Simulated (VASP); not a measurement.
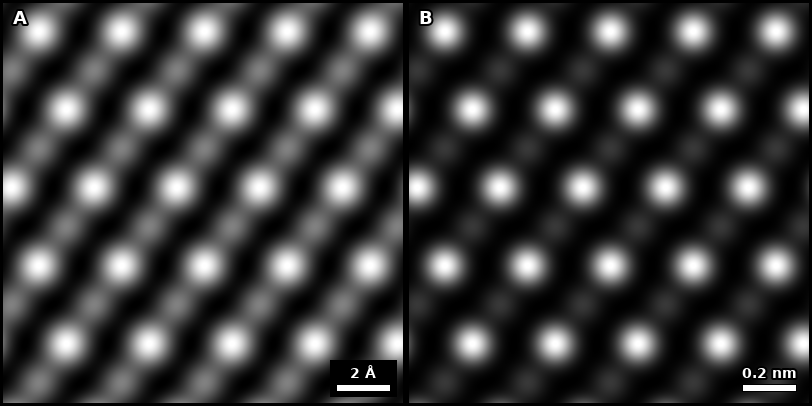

Two simulated images of the same area of ZrS (Fm-3m, No. 225) along [110], with a probe of 1.20 Å. One is incoherent Z contrast (Z^1.6 per atom), the other the projected potential of neutral atoms blurred by the probe (iDPC-like, thin sample). Brightness is counted from the darkest point of the image. Structure: an entry of the Crystallography Open Database, as set up for an electronic-structure calculation.

Q: Which panel is which, and how can one tell?

B is the Z-contrast image and A the potential image. The columns of 1 S per repeat reach about 22 % of the brightest peak (1 Zr) in B but about 50 % in A, mainly since the potential grows much more slowly with atomic number.

Time and hardware: the PBE single point behind this (2 atoms in its input) took 13 s of wall time on one MPI rank of Intel Xeon Platinum 8488C (Sapphire Rapids). Launch command: `mpirun -np 1 vasp_std > vasp.out`. The host was shared with other jobs.
